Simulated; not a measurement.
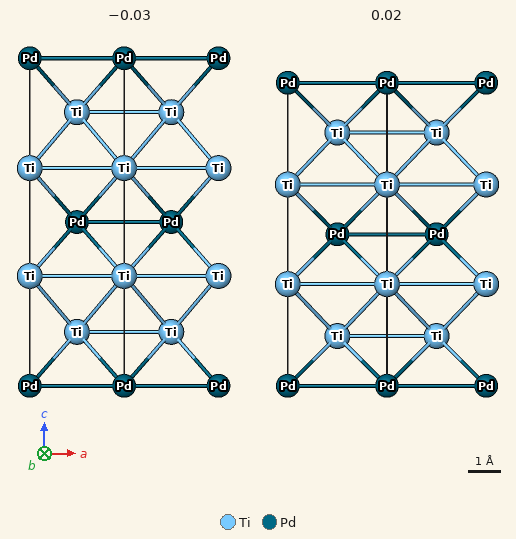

Crystalline Ti2Pd (set up in I4/mmm), under biaxial strain in the a–b plane (c and atoms relaxed), with energies (extrapolated to zero smearing) counted from the relaxed crystal, which is the row at zero. The picture shows the first and the last member. The picture is a ball-and-stick view of the cell of the calculation, repeated 2 × 1 × 1 with one cell outlined, seen along the b axis.

Computed with an electronic-structure code: DFT PBE, scalar-relativistic, plane waves, PAW. Settings: plane-wave cutoff 420 eV; k-point mesh 12 × 12 × 4; occupations gaussian; smearing width 0.1 eV; no spin polarisation; force threshold 0.008 eV/Å.

```csv
strain,energy (meV/atom),a (Å),c (Å)
−0.03,10.09,3.029,10.514
−0.02,4.83,3.060,10.302
−0.01,1.17,3.091,10.129
0.0,0.00,3.122,9.971
0.01,?,?,?
0.02,6.51,3.185,9.727
```

### Estimate the missing row from the others, and compare with the calculation.

A parabola through three neighbouring rows (−0.01, 0.0, 0.02) gives, with Lagrange weights, (−0.3333)(1.17) + (1.0000)(0.00) + (0.3333)(6.51) = 1.78 meV/atom. The calculation gives 1.60 meV/atom (a = 3.153 Å, c = 9.843 Å). The estimate is 0.18 meV/atom too high. From the first member to the last: Ti–Ti 3.463 → 3.196 Å, Ti–Ti 3.029 → 3.185 Å, Pd–Pd 3.029 → 3.185 Å.

The whole series:

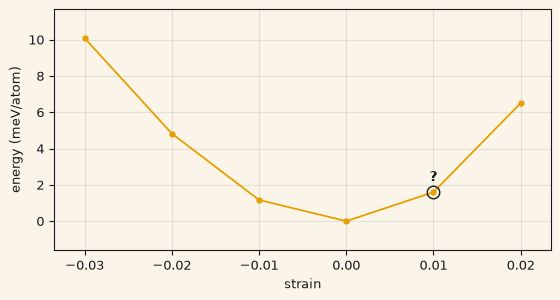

Wall times with 6 atoms in the input, where recorded: PBE single point, 18 s; PBE cell relaxation (5 runs), 86 s to 1.9 min each. They ran on one thread (processor not recorded). This isn't a like-for-like benchmark. The program was a development build.
